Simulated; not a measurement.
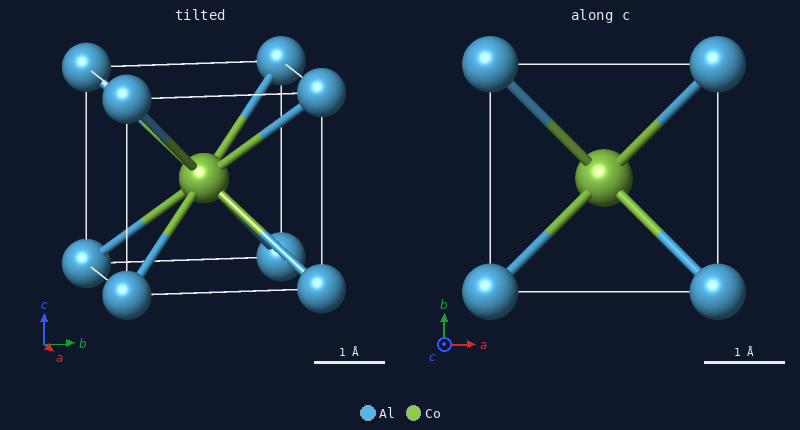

Drawn in the ball-and-stick manner and seen slightly off an axis and along the c axis. Lines trace the edges of the conventional unit cell. Cell: a = 2.85 Å, b = 2.85 Å, c = 2.85 Å, α = 90.00°, β = 90.00°, γ = 90.00°.

It goes back to a structure listed in the Materials Project. Earlier steps of the study may have refined or changed the cell and positions. It went into a calculation with the program.

### Describe the crystal.

Its composition is AlCo. Its lattice is primitive cubic, its space group Pm-3m (No. 221). Its structure type: caesium chloride (CsCl, B2) type. Content of the cell: 1 Al, 1 Co (Z = 1). Al is coordinated by eight Co in a cubic arrangement at about 2.5 Å. Around each Co lie eight Al in a cubic arrangement at about 2.5 Å. The bonds build a three-dimensional framework.

Computational set-up: unnamed code, DFT PBE, scalar-relativistic, plane waves, PAW, wavefunction cutoff 420 eV, the zone sampled with 14×14×14 points, Gaussian smearing of 0.1 eV, no spin polarisation (a spin-restricted run, not always the ground state).

### Does it come out as a metal, or with a gap?

No gap: in this calculation bands cross the Fermi level.

### List the Bader charges.

Al +1.84 e; Co -1.84 e.

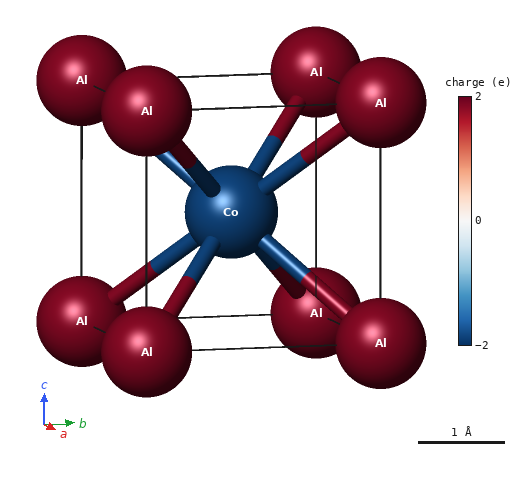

The atoms coloured by those charges. The run's cell of 2 atoms is drawn.

### Is this an equilibrium geometry for the method given?

Yes. All forces vanish to within 0.01 eV/Å. The pressure is 0.0 GPa, close to zero.

Cost: the PBE single point behind this (2 atoms in its input) took 47 s on one thread of Intel Xeon at 2.5 GHz (Skylake/Cascade Lake), with a peak memory of 0.37 GiB. Launch command: `dft run input.yaml --threads 1 --pin off --max-ram 2560MiB --backend cpu --events-out ev --progress --plain --runs-dir out`. The host was shared, and the program was a development build.
